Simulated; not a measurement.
C10F: single-point calculation (part 2 of 3)

The same run, continued: C10F (slab, 11 atoms in the cell); DFT PBE, scalar-relativistic, plane waves, PAW, PAW set soft_1, spin-polarised; cutoff 420 eV, 7×3×1 k-mesh, Gaussian smearing of 0.1 eV, collinear spins. The structure derives from a Materials Project entry.

Geometry of the input (Å; fractional positions):
```
4.2718  0.0000  0.0000
-2.1359  8.6111  0.0000
0.0000  0.0000  21.7788
C  0.1564  0.9795  0.1837
C  0.8231  0.9795  0.1837
C  0.6462  0.9590  0.2397
C  0.3128  0.9590  0.2397
C  0.1338  0.9384  0.2957
C  0.8046  0.9384  0.2957
C  0.6222  0.9177  0.3519
C  0.2954  0.9177  0.3519
C  0.0947  0.8988  0.4031
C  0.8041  0.8988  0.4031
F  0.3447  1.1488  0.4306
```

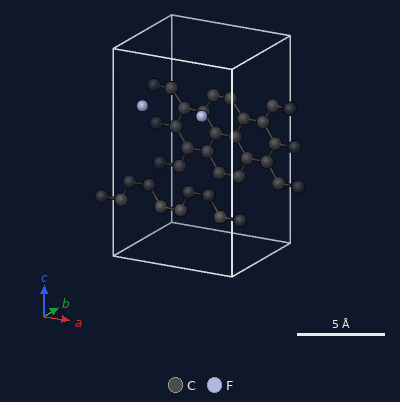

The input geometry (ball-and-stick view of the 2 × 1 repeat of the cell, with the vacuum cut short, seen slightly off an axis; neighbours outside the cell are drawn fainter). An atom can appear more than once, as a periodic image.

The program's output, continued:
```
SCF iter   1: F=—  HF=-3311.603274 eV  |F-HF|=—  |Δ(HF+E_count)|=         —  Δρ=3.24e-2 (↑2.18e-2 ↓3.24e-2)  dr2=2.25e1  dr2_m=1.07e0  M=0.014 μB ∫|m|=0.183 μB  β_m=0.30  ethr=3.10e-3  p=-0.000 e·Å  D=-1.05e-7 V/Å  ΔV_dip=0.00 eV  dr2_dipole=1.63e0  V_vac-E_F(+/−)=9.52/9.52 eV  ⟨swp⟩=7.9  Hψ=4094  notcnv=0  defer=22
efield: sawtooth ramp at fractional position 0.7872 (placed from the atoms, in the widest stretch of the axis that holds none; the zero of the levels goes with the place), width 0.0400; the density the first Hamiltonian is built on has a dipole p = -0.000 e·Å; the dipole correction subtracts the counter field D = -1.05e-7 V/Å, which shifts the + side's vacuum level by +0.00 eV against the − side's; the planar-averaged density in the ramp window peaks in size at 2.2e-7 e/Å³
preconditioner: auto → Resta (q_TF=auto, 1.701 Å⁻¹)  ε∞=1.4  [insulator: Δε(μ)=0.509 eV  Ē_g=13.402 eV  σ=0.100 eV  W_gap=0.77  n_scr=66 (ndim 8)  ℏωp=8.8 eV  f_vac=0.775  D(μ)=2.79/eV (n_scr^D=10)  ε∞_Penn≈1.4  vacuum switching on, ρ_ref=1.3e-2 e/Å³]
spin=Collinear: Resta preconditioning applied to the charge; magnetization (m = ρ↑ − ρ↓) channel mixes plain (no charge-response kernel on spin).
SCF iter   2: F=—  HF=-3319.126453 eV  |F-HF|=—  |Δ(HF+E_count)|=    7.52e0  Δρ=6.52e-2 (↑4.83e-2 ↓6.52e-2)  dr2=2.58e2  dr2_m=8.82e-1  M=1.749 μB ∫|m|=1.773 μB  β_m=1.00  ethr=3.10e-3  p=-1.009 e·Å  D=-2.28e-1 V/Å  ΔV_dip=4.96 eV  dr2_dipole=4.30e1  V_vac-E_F(+/−)=8.45/3.48 eV  ⟨swp⟩=3.5  Hψ=1729  notcnv=0  defer=131  κ⁻¹=1.0e0(r=1)
preconditioner: auto → LDOS  [metal: Δε(μ)=0.061 eV  Ē_g=11.789 eV  σ=0.100 eV  W_gap=0.32  n_scr=66 (ndim 8)  ℏωp=8.4 eV  f_vac=0.782  D(μ)=10.02/eV (n_scr^D=34)]
spin=Collinear: LDOS preconditioning applied to the charge; magnetization (m = ρ↑ − ρ↓) channel mixes plain (no charge-response kernel on spin).
SCF iter   3: F=—  HF=-3306.737511 eV  |F-HF|=—  |Δ(HF+E_count)|=    1.24e1  Δρ=2.51e-2 (↑1.63e-2 ↓2.51e-2)  dr2=6.66e0  dr2_m=1.79e0  M=0.197 μB ∫|m|=0.445 μB  β_m=0.30  ethr=3.10e-3  p=-0.175 e·Å  D=-3.95e-2 V/Å  ΔV_dip=0.86 eV  dr2_dipole=2.89e-1  V_vac-E_F(+/−)=8.85/7.99 eV  ⟨swp⟩=2.9  Hψ=1659  notcnv=0  defer=120  κ⁻¹=1.5e-3(r=2)
SCF iter   4: F=—  HF=-3305.177987 eV  |F-HF|=—  |Δ(HF+E_count)|=    1.56e0  Δρ=1.13e-2 (↑9.67e-3 ↓1.13e-2)  dr2=7.87e0  dr2_m=1.42e-1  M=1.276 μB ∫|m|=1.317 μB  β_m=1.00  ethr=3.10e-3  p=-0.398 e·Å  D=-8.99e-2 V/Å  ΔV_dip=1.96 eV  dr2_dipole=1.53e0  V_vac-E_F(+/−)=8.01/6.05 eV  ⟨swp⟩=2.4  Hψ=1602  notcnv=0  defer=128  κ⁻¹=1.3e-4(r=3)
SCF iter   5: F=—  HF=-3305.215517 eV  |F-HF|=—  |Δ(HF+E_count)|=   3.75e-2  Δρ=1.75e-2 (↑6.29e-3 ↓1.75e-2)  dr2=2.39e0  dr2_m=9.83e-1  M=0.151 μB ∫|m|=0.464 μB  β_m=0.30  ethr=3.10e-3  p=-0.241 e·Å  D=-5.44e-2 V/Å  ΔV_dip=1.18 eV  dr2_dipole=3.18e-1  V_vac-E_F(+/−)=7.96/6.77 eV  ⟨swp⟩=1.9  Hψ=848  notcnv=0  defer=129  κ⁻¹=1.2e-4(r=4)
SCF iter   6: F=—  HF=-3305.225465 eV  |F-HF|=—  |Δ(HF+E_count)|=   9.95e-3  Δρ=1.12e-2 (↑4.09e-3 ↓1.12e-2)  dr2=9.77e-1  dr2_m=3.99e-1  M=0.233 μB ∫|m|=0.520 μB  β_m=0.30  ethr=3.10e-3  p=-0.304 e·Å  D=-6.88e-2 V/Å  ΔV_dip=1.50 eV  dr2_dipole=1.15e-1  V_vac-E_F(+/−)=7.89/6.39 eV  ⟨swp⟩=1.1  Hψ=907  notcnv=0  defer=127  κ⁻¹=4.3e-5(r=5)
SCF iter   7: F=—  HF=-3305.232918 eV  |F-HF|=—  |Δ(HF+E_count)|=   7.45e-3  Δρ=5.88e-3 (↑2.62e-3 ↓5.88e-3)  dr2=9.32e-2  dr2_m=1.17e-1  M=0.443 μB ∫|m|=0.700 μB  β_m=0.30  ethr=2.08e-3  p=-0.348 e·Å  D=-7.87e-2 V/Å  ΔV_dip=1.71 eV  dr2_dipole=1.15e-3  V_vac-E_F(+/−)=7.92/6.20 eV  ⟨swp⟩=1.2  Hψ=690  notcnv=0  defer=128  κ⁻¹=7.4e-6(r=6)
SCF iter   8: F=—  HF=-3305.259887 eV  |F-HF|=—  |Δ(HF+E_count)|=   2.70e-2  Δρ=5.19e-3 (↑1.73e-3 ↓5.19e-3)  dr2=1.05e-1  dr2_m=6.56e-2  M=0.453 μB ∫|m|=0.736 μB  β_m=0.30  ethr=1.98e-4  p=-0.349 e·Å  D=-7.88e-2 V/Å  ΔV_dip=1.72 eV  dr2_dipole=4.57e-3  V_vac-E_F(+/−)=7.91/6.19 eV  ⟨swp⟩=1.2  Hψ=908  notcnv=0  defer=126  κ⁻¹=1.4e-6(r=7)
SCF iter   9: F=—  HF=-3305.300436 eV  |F-HF|=—  |Δ(HF+E_count)|=   4.05e-2  Δρ=7.72e-3 (↑2.16e-3 ↓7.72e-3)  dr2=5.93e-1  dr2_m=6.63e-2  M=0.577 μB ∫|m|=0.884 μB  β_m=1.00  ethr=1.98e-4  p=-0.364 e·Å  D=-8.22e-2 V/Å  ΔV_dip=1.79 eV  dr2_dipole=1.12e-1  V_vac-E_F(+/−)=7.94/6.15 eV  ⟨swp⟩=1.0  Hψ=645  notcnv=0  defer=126  κ⁻¹=4.7e-7(r=8)
SCF iter  10: F=—  HF=-3305.300967 eV  |F-HF|=—  |Δ(HF+E_count)|=   5.30e-4  Δρ=6.17e-3 (↑3.41e-3 ↓6.17e-3)  dr2=6.10e-1  dr2_m=1.59e-2  M=0.621 μB ∫|m|=1.029 μB  β_m=1.00  ethr=1.98e-4  p=-0.353 e·Å  D=-7.98e-2 V/Å  ΔV_dip=1.74 eV  dr2_dipole=1.13e-1  V_vac-E_F(+/−)=7.88/6.14 eV  ⟨swp⟩=2.0  Hψ=846  notcnv=0  defer=126  κ⁻¹=1.1e-6(r=8)
SCF iter  11: F=—  HF=-3305.284647 eV  |F-HF|=—  |Δ(HF+E_count)|=   1.63e-2  Δρ=4.43e-3 (↑3.42e-3 ↓4.43e-3)  dr2=4.34e-1  dr2_m=3.69e-3  M=0.593 μB ∫|m|=1.140 μB  β_m=1.00  ethr=1.98e-4  p=-0.334 e·Å  D=-7.55e-2 V/Å  ΔV_dip=1.64 eV  dr2_dipole=7.52e-2  V_vac-E_F(+/−)=7.82/6.18 eV  ⟨swp⟩=1.6  Hψ=871  notcnv=0  defer=127  κ⁻¹=4.3e-6(r=8)
SCF iter  12: F=—  HF=-3305.280742 eV  |F-HF|=—  |Δ(HF+E_count)|=   3.90e-3  Δρ=2.96e-3 (↑2.40e-3 ↓2.96e-3)  dr2=3.09e-1  dr2_m=2.05e-3  M=0.557 μB ∫|m|=1.225 μB  β_m=1.20  ethr=1.98e-4  p=-0.319 e·Å  D=-7.21e-2 V/Å  ΔV_dip=1.57 eV  dr2_dipole=4.77e-2  V_vac-E_F(+/−)=7.78/6.21 eV  ⟨swp⟩=1.7  Hψ=720  notcnv=0  defer=127
Mixer restart at iter 12: flushing history
spin-set hold released at iteration 12 (site moments contracting): the magnetisation degrees of freedom join the quasi-Newton model from the next iteration; the mixer history was flushed
SCF iter  13: F=—  HF=-3305.277356 eV  |F-HF|=—  |Δ(HF+E_count)|=   3.39e-3  Δρ=2.28e-3 (↑2.28e-3 ↓2.20e-3)  dr2=2.53e-1  dr2_m=2.68e-4  M=0.535 μB ∫|m|=1.263 μB  β_m=0.62  ethr=1.98e-4  p=-0.311 e·Å  D=-7.03e-2 V/Å  ΔV_dip=1.53 eV  dr2_dipole=4.03e-2  V_vac-E_F(+/−)=7.76/6.23 eV  ⟨swp⟩=1.2  Hψ=756  notcnv=0  defer=128
density mixer auto → msr1: a metal under ldos (density of states about μ 0.75 of a free-electron gas's, 66 screened modes)
SCF iter  14: F=—  HF=-3305.227034 eV  |F-HF|=—  |Δ(HF+E_count)|=   5.03e-2  Δρ=2.44e-3 (↑1.92e-3 ↓2.44e-3)  dr2=5.00e-3  dr2_m=3.15e-2  M=0.417 μB ∫|m|=1.225 μB  β_m=0.42  ethr=1.98e-4  p=-0.262 e·Å  D=-5.91e-2 V/Å  ΔV_dip=1.29 eV  dr2_dipole=1.41e-4  V_vac-E_F(+/−)=7.66/6.37 eV  ⟨swp⟩=2.2  Hψ=956  notcnv=0  defer=128
SCF iter  15: F=—  HF=-3305.265496 eV  |F-HF|=—  |Δ(HF+E_count)|=   3.85e-2  Δρ=3.01e-3 (↑1.14e-3 ↓3.01e-3)  dr2=3.78e-2  dr2_m=2.93e-2  M=0.403 μB ∫|m|=1.083 μB  β_m=0.64  ethr=1.06e-5  p=-0.270 e·Å  D=-6.11e-2 V/Å  ΔV_dip=1.33 eV  dr2_dipole=5.58e-3  V_vac-E_F(+/−)=7.70/6.37 eV  ⟨swp⟩=2.0  Hψ=1444  notcnv=0  defer=130
SCF iter  16: F=—  HF=-3305.282022 eV  |F-HF|=—  |Δ(HF+E_count)|=   1.65e-2  Δρ=6.78e-4 (↑5.29e-4 ↓6.78e-4)  dr2=1.49e-3  dr2_m=2.08e-3  M=0.427 μB ∫|m|=1.066 μB  β_m=0.79  ethr=1.06e-5  p=-0.299 e·Å  D=-6.76e-2 V/Å  ΔV_dip=1.47 eV  dr2_dipole=1.25e-5  V_vac-E_F(+/−)=7.76/6.29 eV  ⟨swp⟩=2.1  Hψ=1202  notcnv=0  defer=130
SCF iter  17: F=—  HF=-3305.286072 eV  |F-HF|=—  |Δ(HF+E_count)|=   4.05e-3  Δρ=5.40e-4 (↑3.21e-4 ↓5.40e-4)  dr2=2.31e-3  dr2_m=9.55e-4  M=0.399 μB ∫|m|=1.037 μB  β_m=0.85  ethr=3.16e-6  p=-0.307 e·Å  D=-6.94e-2 V/Å  ΔV_dip=1.51 eV  dr2_dipole=2.05e-5  V_vac-E_F(+/−)=7.79/6.28 eV  ⟨swp⟩=2.0  Hψ=1300  notcnv=0  defer=130
SCF iter  18: F=—  HF=-3305.286807 eV  |F-HF|=—  |Δ(HF+E_count)|=   7.36e-4  Δρ=4.67e-4 (↑3.78e-4 ↓4.67e-4)  dr2=2.76e-3  dr2_m=8.42e-4  M=0.385 μB ∫|m|=1.042 μB  β_m=0.92  ethr=3.16e-6  p=-0.308 e·Å  D=-6.95e-2 V/Å  ΔV_dip=1.51 eV  dr2_dipole=1.42e-4  V_vac-E_F(+/−)=7.80/6.29 eV  ⟨swp⟩=2.0  Hψ=1119  notcnv=0  defer=130
SCF iter  19: F=—  HF=-3305.290549 eV  |F-HF|=—  |Δ(HF+E_count)|=   3.74e-3  Δρ=5.75e-4 (↑4.91e-4 ↓5.75e-4)  dr2=1.60e-3  dr2_m=1.82e-3  M=0.404 μB ∫|m|=1.143 μB  β_m=0.89  ethr=3.16e-6  p=-0.313 e·Å  D=-7.07e-2 V/Å  ΔV_dip=1.54 eV  dr2_dipole=1.45e-4  V_vac-E_F(+/−)=7.81/6.27 eV  ⟨swp⟩=2.9  Hψ=1170  notcnv=0  defer=130
SCF iter  20: F=—  HF=-3305.296778 eV  |F-HF|=—  |Δ(HF+E_count)|=   6.23e-3  Δρ=7.25e-4 (↑6.51e-4 ↓7.25e-4)  dr2=7.72e-3  dr2_m=2.88e-3  M=0.443 μB ∫|m|=1.245 μB  β_m=0.98  ethr=3.16e-6  p=-0.311 e·Å  D=-7.03e-2 V/Å  ΔV_dip=1.53 eV  dr2_dipole=1.59e-3  V_vac-E_F(+/−)=7.80/6.27 eV  ⟨swp⟩=2.9  Hψ=1321  notcnv=0  defer=130  recentre
SCF iter  21: F=-3305.296163 eV  HF=-3305.295018 eV  |F-HF|=1.14e-3  |Δ(HF+E_count)|=   1.76e-3  Δρ=6.81e-4 (↑6.11e-4 ↓6.81e-4)  dr2=2.86e-3  dr2_m=2.79e-3  M=0.419 μB ∫|m|=1.240 μB  β_m=0.51  ethr=3.16e-6  p=-0.313 e·Å  D=-7.06e-2 V/Å  ΔV_dip=1.54 eV  dr2_dipole=5.31e-4  V_vac-E_F(+/−)=7.80/6.26 eV  ⟨swp⟩=2.0  Hψ=1129  notcnv=0  defer=130
SCF iter  22: F=-3305.300726 eV  HF=-3305.302400 eV  |F-HF|=1.67e-3  |Δ(HF+E_count)|=   7.38e-3  Δρ=9.77e-4 (↑7.47e-4 ↓9.77e-4)  dr2=6.98e-3  dr2_m=4.98e-3  M=0.444 μB ∫|m|=1.356 μB  β_m=1.00  ethr=3.16e-6  p=-0.315 e·Å  D=-7.11e-2 V/Å  ΔV_dip=1.55 eV  dr2_dipole=1.19e-3  V_vac-E_F(+/−)=7.80/6.25 eV  ⟨swp⟩=2.9  Hψ=1130  notcnv=0  defer=130
SCF iter  23: F=-3305.302941 eV  HF=-3305.300837 eV  |F-HF|=2.10e-3  |Δ(HF+E_count)|=   1.56e-3  Δρ=7.26e-4 (↑7.26e-4 ↓6.76e-4)  dr2=2.13e-3  dr2_m=3.32e-3  M=0.472 μB ∫|m|=1.342 μB  β_m=0.60  ethr=3.16e-6  p=-0.318 e·Å  D=-7.19e-2 V/Å  ΔV_dip=1.57 eV  dr2_dipole=7.95e-5  V_vac-E_F(+/−)=7.80/6.23 eV  ⟨swp⟩=2.1  Hψ=1229  notcnv=0  defer=130
SCF iter  24: F=-3305.316386 eV  HF=-3305.313189 eV  |F-HF|=3.20e-3  |Δ(HF+E_count)|=   1.24e-2  Δρ=8.59e-4 (↑7.73e-4 ↓8.59e-4)  dr2=2.18e-3  dr2_m=4.73e-3  M=0.514 μB ∫|m|=1.512 μB  β_m=0.70  ethr=3.16e-6  p=-0.331 e·Å  D=-7.48e-2 V/Å  ΔV_dip=1.63 eV  dr2_dipole=4.81e-4  V_vac-E_F(+/−)=7.80/6.17 eV  ⟨swp⟩=3.1  Hψ=1310  notcnv=0  defer=130
SCF iter  25: F=-3305.322290 eV  HF=-3305.344457 eV  |F-HF|=2.22e-2  |Δ(HF+E_count)|=   3.13e-2  Δρ=1.62e-3 (↑7.08e-4 ↓1.62e-3)  dr2=2.95e-2  dr2_m=8.67e-3  M=0.630 μB ∫|m|=1.845 μB  β_m=0.80  ethr=3.16e-6  p=-0.353 e·Å  D=-7.98e-2 V/Å  ΔV_dip=1.74 eV  dr2_dipole=5.87e-3  V_vac-E_F(+/−)=7.78/6.04 eV  ⟨swp⟩=3.2  Hψ=1721  notcnv=0  defer=126  recentre
SCF iter  26: F=-3305.327104 eV  HF=-3305.343933 eV  |F-HF|=1.68e-2  |Δ(HF+E_count)|=   5.24e-4  Δρ=1.54e-3 (↑7.61e-4 ↓1.54e-3)  dr2=2.44e-2  dr2_m=8.37e-3  M=0.627 μB ∫|m|=1.847 μB  β_m=0.97  ethr=3.16e-6  p=-0.353 e·Å  D=-7.98e-2 V/Å  ΔV_dip=1.74 eV  dr2_dipole=4.96e-3  V_vac-E_F(+/−)=7.78/6.04 eV  ⟨swp⟩=1.0  Hψ=728  notcnv=0  defer=126
SCF iter  27: F=-3305.355642 eV  HF=-3305.371279 eV  |F-HF|=1.56e-2  |Δ(HF+E_count)|=   2.73e-2  Δρ=1.32e-3 (↑5.14e-4 ↓1.32e-3)  dr2=1.81e-2  dr2_m=4.88e-3  M=0.701 μB ∫|m|=2.152 μB  β_m=0.99  ethr=3.16e-6  p=-0.390 e·Å  D=-8.82e-2 V/Å  ΔV_dip=1.92 eV  dr2_dipole=3.33e-3  V_vac-E_F(+/−)=7.75/5.83 eV  ⟨swp⟩=3.0  Hψ=1595  notcnv=0  defer=126
SCF iter  28: F=-3305.367253 eV  HF=-3305.372823 eV  |F-HF|=5.57e-3  |Δ(HF+E_count)|=   1.54e-3  Δρ=8.04e-4 (↑4.57e-4 ↓8.04e-4)  dr2=7.78e-3  dr2_m=1.81e-3  M=0.702 μB ∫|m|=2.191 μB  β_m=0.12  ethr=3.16e-6  p=-0.409 e·Å  D=-9.23e-2 V/Å  ΔV_dip=2.01 eV  dr2_dipole=5.92e-4  V_vac-E_F(+/−)=7.78/5.76 eV  ⟨swp⟩=2.1  Hψ=1355  notcnv=0  defer=126
SCF iter  29: F=-3305.373549 eV  HF=-3305.375628 eV  |F-HF|=2.08e-3  |Δ(HF+E_count)|=   2.81e-3  Δρ=6.01e-4 (↑2.95e-4 ↓6.01e-4)  dr2=3.49e-3  dr2_m=8.46e-4  M=0.713 μB ∫|m|=2.358 μB  β_m=0.60  ethr=3.16e-6  p=-0.432 e·Å  D=-9.75e-2 V/Å  ΔV_dip=2.12 eV  dr2_dipole=1.90e-4  V_vac-E_F(+/−)=7.75/5.62 eV  ⟨swp⟩=3.1  Hψ=1582  notcnv=0  defer=126
SCF iter  30: F=-3305.361504 eV  HF=-3305.359269 eV  |F-HF|=2.24e-3  |Δ(HF+E_count)|=   1.64e-2  Δρ=8.77e-4 (↑7.99e-4 ↓8.77e-4)  dr2=3.83e-3  dr2_m=4.46e-3  M=0.683 μB ∫|m|=2.053 μB  β_m=0.60  ethr=3.16e-6  p=-0.388 e·Å  D=-8.76e-2 V/Å  ΔV_dip=1.91 eV  dr2_dipole=1.48e-5  V_vac-E_F(+/−)=7.79/5.88 eV  ⟨swp⟩=3.5  Hψ=1709  notcnv=0  defer=126  recentre
SCF iter  31: F=-3305.376064 eV  HF=-3305.376317 eV  |F-HF|=2.53e-4  |Δ(HF+E_count)|=   1.70e-2  Δρ=1.67e-4 (↑1.02e-4 ↓1.67e-4)  dr2=4.94e-4  dr2_m=9.27e-5  M=0.712 μB ∫|m|=2.300 μB  β_m=0.66  ethr=3.16e-6  p=-0.423 e·Å  D=-9.55e-2 V/Å  ΔV_dip=2.08 eV  dr2_dipole=1.06e-4  V_vac-E_F(+/−)=7.76/5.67 eV  ⟨swp⟩=3.0  Hψ=1774  notcnv=0  defer=126
SCF iter  32: F=-3305.376637 eV  HF=-3305.376595 eV  |F-HF|=4.13e-5  |Δ(HF+E_count)|=   2.78e-4  Δρ=6.45e-5 (↑4.77e-5 ↓6.45e-5)  dr2=1.92e-5  dr2_m=1.94e-5  M=0.713 μB ∫|m|=2.338 μB  β_m=0.75  ethr=1.05e-6  p=-0.432 e·Å  D=-9.75e-2 V/Å  ΔV_dip=2.12 eV  dr2_dipole=1.26e-6  V_vac-E_F(+/−)=7.75/5.63 eV  ⟨swp⟩=3.0  Hψ=1170  notcnv=0  defer=126
SCF iter  33: F=-3305.376668 eV  HF=-3305.376669 eV  |F-HF|=8.32e-7  |Δ(HF+E_count)|=   7.38e-5  Δρ=3.06e-5 (↑1.52e-5 ↓3.06e-5)  dr2=7.47e-6  dr2_m=3.01e-6  M=0.713 μB ∫|m|=2.329 μB  β_m=0.77  ethr=4.09e-8  p=-0.430 e·Å  D=-9.72e-2 V/Å  ΔV_dip=2.12 eV  dr2_dipole=4.76e-7  V_vac-E_F(+/−)=7.76/5.64 eV  ⟨swp⟩=3.0  Hψ=1215  notcnv=0  defer=126
SCF iter  34: F=-3305.376673 eV  HF=-3305.376674 eV  |F-HF|=9.76e-7  |Δ(HF+E_count)|=   4.98e-6  Δρ=1.37e-5 (↑1.37e-5 ↓1.35e-5)  dr2=2.72e-6  dr2_m=9.69e-7  M=0.713 μB ∫|m|=2.328 μB  β_m=0.82  ethr=1.59e-8  p=-0.430 e·Å  D=-9.72e-2 V/Å  ΔV_dip=2.12 eV  dr2_dipole=1.77e-7  V_vac-E_F(+/−)=7.76/5.64 eV  ⟨swp⟩=2.1  Hψ=1088  notcnv=0  defer=126
SCF iter  35: F=-3305.376675 eV  HF=-3305.376675 eV  |F-HF|=5.05e-7  |Δ(HF+E_count)|=   1.14e-6  Δρ=1.00e-5 (↑7.81e-6 ↓1.00e-5)  dr2=1.42e-6  dr2_m=4.41e-7  M=0.713 μB ∫|m|=2.329 μB  β_m=0.82  ethr=5.79e-9  p=-0.430 e·Å  D=-9.72e-2 V/Å  ΔV_dip=2.12 eV  dr2_dipole=1.54e-7  V_vac-E_F(+/−)=7.76/5.64 eV  ⟨swp⟩=2.0  Hψ=1104  notcnv=0  defer=126
SCF iter  36: F=-3305.376676 eV  HF=-3305.376676 eV  |F-HF|=1.02e-7  |Δ(HF+E_count)|=   9.23e-7  Δρ=6.22e-6 (↑6.22e-6 ↓4.60e-6)  dr2=3.48e-7  dr2_m=1.60e-7  M=0.713 μB ∫|m|=2.327 μB  β_m=0.84  ethr=3.01e-9  p=-0.430 e·Å  D=-9.71e-2 V/Å  ΔV_dip=2.12 eV  dr2_dipole=1.98e-9  V_vac-E_F(+/−)=7.76/5.64 eV  ⟨swp⟩=2.0  Hψ=1091  notcnv=0  defer=126
SCF iter  37: F=-3305.376677 eV  HF=-3305.376677 eV  |F-HF|=3.32e-8  |Δ(HF+E_count)|=   4.88e-7  Δρ=4.30e-6 (↑3.29e-6 ↓4.30e-6)  dr2=1.97e-7  dr2_m=7.47e-8  M=0.713 μB ∫|m|=2.327 μB  β_m=0.85  ethr=7.40e-10  p=-0.430 e·Å  D=-9.71e-2 V/Å  ΔV_dip=2.12 eV  dr2_dipole=4.76e-11  V_vac-E_F(+/−)=7.76/5.64 eV  ⟨swp⟩=2.1  Hψ=1129  notcnv=0  defer=126
SCF iter  38: F=-3305.376677 eV  HF=-3305.376677 eV  |F-HF|=1.86e-8  |Δ(HF+E_count)|=   2.07e-7  Δρ=3.13e-6 (↑2.61e-6 ↓3.13e-6)  dr2=7.76e-8  dr2_m=4.78e-8  M=0.713 μB ∫|m|=2.327 μB  β_m=0.91  ethr=2.13e-10  p=-0.430 e·Å  D=-9.71e-2 V/Å  ΔV_dip=2.12 eV  dr2_dipole=1.86e-9  V_vac-E_F(+/−)=7.76/5.64 eV  ⟨swp⟩=23.8  Hψ=6525  notcnv=0
SCF iter  39: F=-3305.376677 eV  HF=-3305.376677 eV  |F-HF|=1.67e-7  |Δ(HF+E_count)|=   1.79e-8  Δρ=2.15e-6 (↑2.15e-6 ↓1.83e-6)  dr2=4.54e-8  dr2_m=1.92e-8  M=0.713 μB ∫|m|=2.326 μB  β_m=0.96  ethr=1.65e-10  p=-0.430 e·Å  D=-9.71e-2 V/Å  ΔV_dip=2.12 eV  dr2_dipole=1.18e-10  V_vac-E_F(+/−)=7.76/5.64 eV  ⟨swp⟩=9.5  Hψ=3245  notcnv=0
```

A run of the PBE single point behind this (11 atoms in its input) needed 3.3 min on one thread of Arm Neoverse V2, with a peak memory of 1 GiB. Command: `dft run input.yaml --threads 1 --pin off --max-ram 3072MiB --backend cpu --events-out ev --progress --plain --runs-dir out`. The host was shared with other jobs. The program was a development build.
